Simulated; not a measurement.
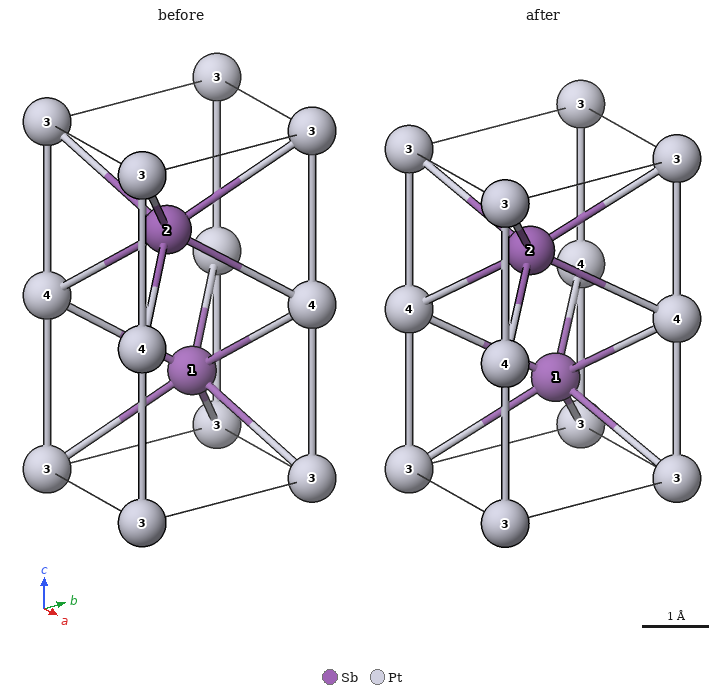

Left: a symmetric starting cell of SbPt. Right: the same structure after one change, at the same scale. Style: ball-and-stick. Shown: the cell of the calculation, slightly off an axis.

Method: DFT r2SCAN, scalar-relativistic, plane waves, PAW. Settings: plane-wave cutoff 500 eV; k-point mesh 12 × 12 × 8; occupations gaussian; smearing width 0.1 eV; no spin polarisation.

Q: Which change leads from the left to the right?

A: The cell is strained by −7.9 % along c and +1.1 % across it (volume −5.9 %), the atoms keeping their fractional coordinates. No relaxation follows. The starting cell wasn't computed here and needn't be at equilibrium, so the pressure needn't be due to the change alone.

Q: How do the computed properties respond?

A: The pressure is 19.8 GPa (not all of it need come from the change, since the unchanged cell can be under pressure at this level too). The principal stresses (compression positive) are 36.7 GPa along c and 11.4 GPa across it. All forces vanish by symmetry. Among the bonded contacts that change: Pt–Pt 2.736 → 2.519 Å, Pt–Sb 2.749 → 2.719 Å. The space group stays P6_3/mmc (No. 194).

Timing: the r2SCAN single point behind this (4 atoms in its input) took 38 s (wall time) on one thread (processor not recorded). The program was a development build.
